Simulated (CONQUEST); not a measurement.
**A series of single points on ZrGeTe**

System: ZrGeTe (6 atoms in the cell).
Method: Kohn-Sham DFT of a periodic cell, PBEsol, PseudoDojo NC PBEsol, no spin polarisation (CONQUEST 1.3).

The 7 runs differ only in the geometry, by an even scaling of the cell at fixed fractional positions. The structure derives from an entry of the Crystallography Open Database.

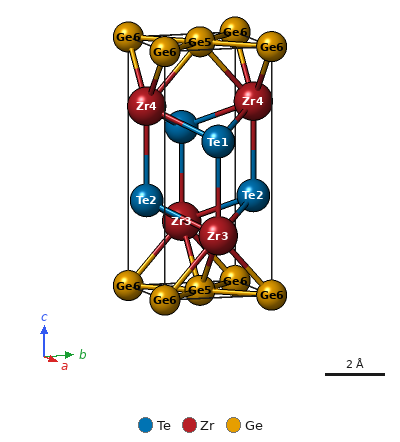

Figure 1. The structure of run 4 (ball-and-stick view of the cell of the calculation, seen slightly off an axis; atoms are numbered from 1 in the order of the input). An atom can appear more than once, as a periodic image.

### Input of run 4
```
IO.Title ZrGeTe
IO.Coordinates coords.dat
IO.FractionalAtomicCoords T
IO.Iprint 2
IO.Iprint_init 1
General.NumberOfSpecies 3
General.PseudopotentialType hamann
AtomMove.TypeOfRun static
AtomMove.FullStress T
Grid.PointsAlongX 40
Grid.PointsAlongY 40
Grid.PointsAlongZ 96
DM.SolutionMethod diagon
Diag.MPMesh T
Diag.GammaCentred T
Diag.MPMeshX 7
Diag.MPMeshY 7
Diag.MPMeshZ 3
Diag.kT 0.00183747
minE.SCTolerance 1e-6
SC.MaxIters 100
IO.AtomChargeOutput T
%block ChemicalSpeciesLabel
1 127.600 Te
2 91.220 Zr
3 72.610 Ge
%endblock
```

Command:
```bash
OMP_NUM_THREADS=1 Conquest
```

Lattice vectors (Å) and fractional positions of run 4:
```
   3.866000    0.000000    0.000000
   0.000000    3.866000    0.000000
   0.000000    0.000000    8.599000
Te  0.000000  0.500000  0.628000
Te  0.500000  0.000000  0.372000
Zr  0.000000  0.500000  0.249000
Zr  0.500000  0.000000  0.751000
Ge  0.500000  0.500000  0.000000
Ge  0.000000  0.000000  0.000000
```

Run 6 has the same physical settings and fractional positions; its lattice vectors (Å) are:
```
   3.916874    0.000000    0.000000
   0.000000    3.916874    0.000000
   0.000000    0.000000    8.712158
```

### Results, with one run withheld

| run | volume per atom (Å³) | free energy per atom, from the lowest run given (meV) | pressure (GPa) |
| --- | --- | --- | --- |
| 1 | 20.135 | 31.73 | 7.75 |
| 2 | 20.563 | 14.44 | 5.13 |
| 3 | 20.992 | 4.28 | 2.67 |
| 4 | 21.420 | 0.00 | 0.69 |
| 5 | 21.848 | 0.80 | −1.32 |
| 6 | 22.277 | ? | ? |
| 7 | 22.705 | 17.97 | −4.82 |

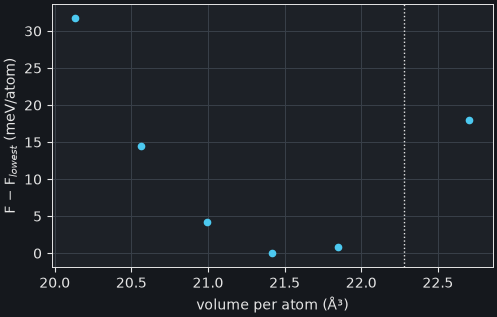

Figure 2. Free energy per atom of the runs given; the dotted line marks run 6.

Estimate the energy of run 6 from the others.

A cubic polynomial in V^(−2/3) (the Birch–Murnaghan form), fitted to the 6 runs given, misses them by at most 0.19 meV per atom. With x = V^(−2/3) − 0.13035 Å⁻², it reads F = 0.88223 + 2153.7 x + 9.1137e+05 x² − 1.4422e+06 x³ (meV per atom). At run 6 it gives 7.17 meV per atom, and the run itself gives 6.84. The slope of the fit gives a pressure −dF/dV of −3.20 GPa there, and the run prints −3.28 GPa. The two needn't agree exactly: the fit is approximate, and the printed stress carries an error of its own. The fit has its minimum at 21.540 Å³ per atom, where V d²F/dV² gives 101 GPa. Cell shape and fractional positions are held, so this is the stiffness under even scaling; the relaxed bulk modulus wasn't computed.

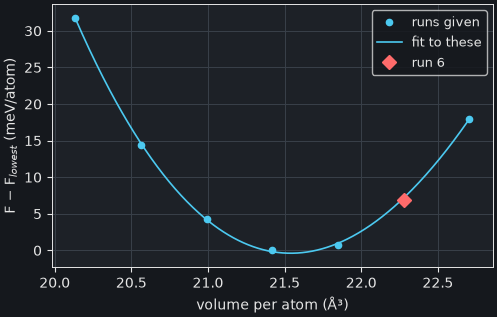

Figure 3. The fit and the withheld run.

### Some lines of the output (run 6)
```
[...]
          DFT Total Energy                 :      -489.067991210737773 Ha
          Free Energy (E-TS)               :      -489.070198901266110 Ha
          DFT Total Energy                 :      -489.069661865552746 Ha
          Free Energy (E-TS)               :      -489.070204406899677 Ha
          DFT Total Energy                 :      -489.069549652849844 Ha
          Free Energy (E-TS)               :      -489.070176507950237 Ha
          DFT Total Energy                 :      -489.069709311819452 Ha
          Free Energy (E-TS)               :      -489.070175627651167 Ha
          DFT Total Energy                 :      -489.069710282176800 Ha
          Free Energy (E-TS)               :      -489.070175656524384 Ha
          DFT Total Energy                 :      -489.069710483951496 Ha
      | Free Energy as E-TS      =      -489.070175656524384 Ha
      |* DFT total energy        =      -489.069710483951496 Ha
    force: Average pressure:     -3.28273661 GPa
```

Notes: With a small basis of atomic orbitals these values can differ much from converged plane-wave results.

Time and hardware: 7 timed runs behind this (PBEsol equation of state) took 1.8 to 1.9 min of wall time each (median 1.8 min), on one thread of Intel Xeon Platinum 8488C (Sapphire Rapids). The hosts were shared, so the times are rough.
